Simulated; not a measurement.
**TiO2: density, localisation and related maps**

Input

```
crystal:
  lattice:
    - [-1.8996000593, -5.6988001778, 4.8488720583]
    - [-5.6988001778, 1.8996000593, -4.8488720583]
    - [5.6988001778, -1.8996000593, -4.8488720583]
  atoms:
    - { symbol: Ti, position: [0.4, 0.8, 0.6] }
    - { symbol: Ti, position: [0.0, 0.0, 0.0] }
    - { symbol: Ti, position: [0.2, 0.4, 0.8] }
    - { symbol: Ti, position: [0.8, 0.6, 0.2] }
    - { symbol: Ti, position: [0.6, 0.2, 0.4] }
    - { symbol: Ti, position: [0.5, 0.25, 0.75] }
    - { symbol: Ti, position: [0.1, 0.45, 0.15] }
    - { symbol: Ti, position: [0.3, 0.85, 0.95] }
    - { symbol: Ti, position: [0.9, 0.05, 0.35] }
    - { symbol: Ti, position: [0.7, 0.65, 0.55] }
    - { symbol: O, position: [0.5, 0.043518464, 0.543518464] }
    - { symbol: O, position: [0.1, 0.243518464, 0.943518464] }
    - { symbol: O, position: [0.3, 0.643518464, 0.743518464] }
    - { symbol: O, position: [0.9, 0.843518464, 0.143518464] }
    - { symbol: O, position: [0.7, 0.443518464, 0.343518464] }
    - { symbol: O, position: [0.4, 0.593518464, 0.393518464] }
    - { symbol: O, position: [1.0, 0.793518464, 0.793518464] }
    - { symbol: O, position: [0.2, 0.193518464, 0.593518464] }
    - { symbol: O, position: [0.8, 0.393518464, 0.993518464] }
    - { symbol: O, position: [0.6, 0.993518464, 0.193518464] }
    - { symbol: O, position: [0.5, 0.456481536, 0.956481536] }
    - { symbol: O, position: [0.1, 0.656481536, 0.356481536] }
    - { symbol: O, position: [0.3, 0.056481536, 0.156481536] }
    - { symbol: O, position: [0.9, 0.256481536, 0.556481536] }
    - { symbol: O, position: [0.7, 0.856481536, 0.756481536] }
    - { symbol: O, position: [0.8, 0.806481536, 0.406481536] }
    - { symbol: O, position: [0.4, 0.006481536, 0.806481536] }
    - { symbol: O, position: [0.6, 0.406481536, 0.606481536] }
    - { symbol: O, position: [0.2, 0.606481536, 0.006481536] }
    - { symbol: O, position: [0.0, 0.206481536, 0.206481536] }
basis:
  ecutwfc: 420
  xc_grid: 2
kpoints:
  mp_grid: { grid: [2, 2, 2], shift: [0.5, 0.5, 0.5] }
hamiltonian:
  xc: pbe
scf:
  occupations: { method: gaussian, width: 0.02 }
output:
  forces: true
  stress: true
  eigenvalues: true
  write_density: true
  write_potential: true
  elf: true
  volumetric_format: npy
```

Run with:

```sh
dft run input.yaml --threads 8 --pin off --max-ram 16384MiB --backend cpu --events-out ev --progress --plain --runs-dir out
```

Space group I4₁/amd; a structure from a database of computed crystals, not necessarily the ambient phase; computed without spin polarisation.

The calculation used DFT PBE, scalar-relativistic, plane waves, PAW.

In a PAW calculation such maps are meaningful between the atoms, not at the nuclei.

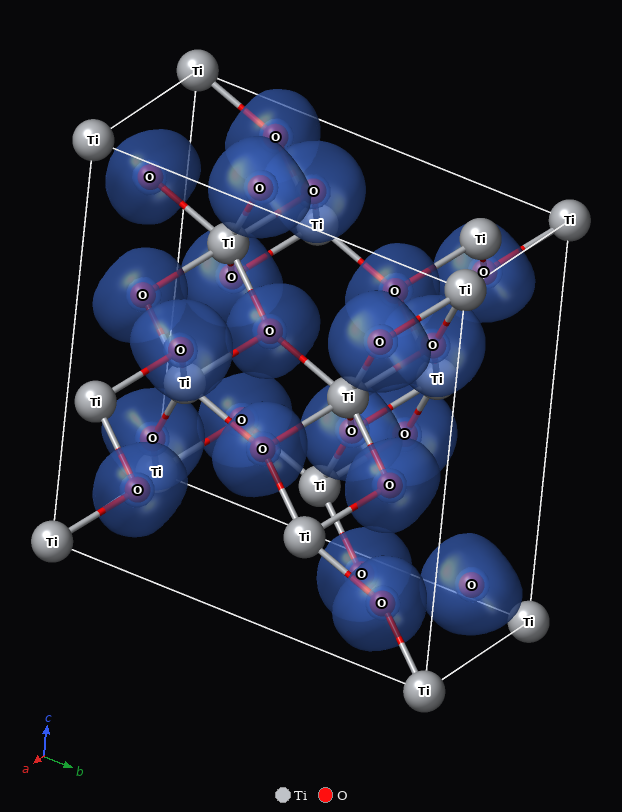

Figure 1. Isosurface of the electron localisation function at 0.65 (blue), seen slightly off an axis. Only the valence region is drawn (cores and ρ < 0.01 e/Å³ removed). Sticks mark near contacts.

**Where are the electrons localised?**

At this value the surface marks out 20 regions wrapped around O (the valence shell of each), counted in one cell of 30 atoms. Any copies at cell faces, edges or corners count once.


Ti–O (1.95 Å): the ELF peaks at about 0.85 in the valence shell of O, 0.6 Å from its nucleus, and is about 0.20 at the midpoint: no shared electron pair shows on this line. Ti–O (2.00 Å): the ELF peaks at about 0.80 in the valence shell of O, 0.6 Å from its nucleus, and is about 0.20 at the midpoint (no shared electron pair shows on this line).

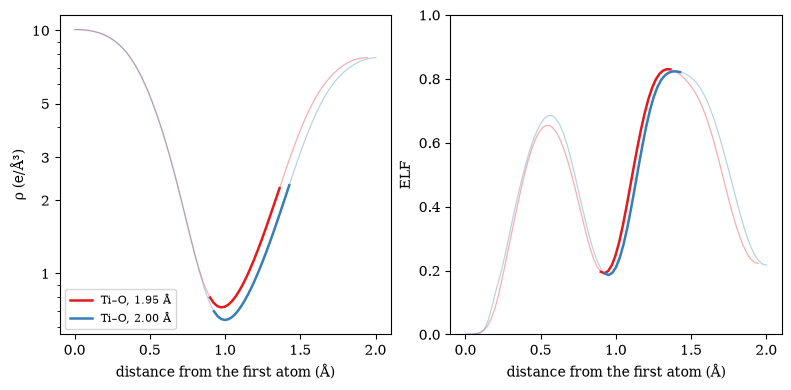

Figure 2. Valence electron density and electron localisation function along straight lines between neighbouring atoms. Thin, pale parts lie inside the atomic spheres.

**What can be read from the curves?**

Ti–O (1.95 Å): ρ is about 0.73 e/Å³ halfway; the ELF peaks at about 0.85 in the valence shell of O, 0.6 Å from its nucleus, and is about 0.20 at the midpoint; no localised pair shows between them.
Ti–O (2.00 Å): ρ at the midpoint is about 0.64 e/Å³; the ELF peaks at about 0.80 in the valence shell of O, 0.6 Å from its nucleus, and is about 0.20 at the midpoint: no shared electron pair shows on this line.

**Does the calculation give a band gap?**

It is gapped, with a Kohn–Sham gap of 2.3 eV on the k-point mesh, an upper bound to the gap of this method.

Timing: the PBE single point behind this (30 atoms in its input) took 3.3 s of wall time on 8 threads of Arm Neoverse V2, with a peak memory of 1 GiB. The host was shared, so the time is rough. The program was a development build.
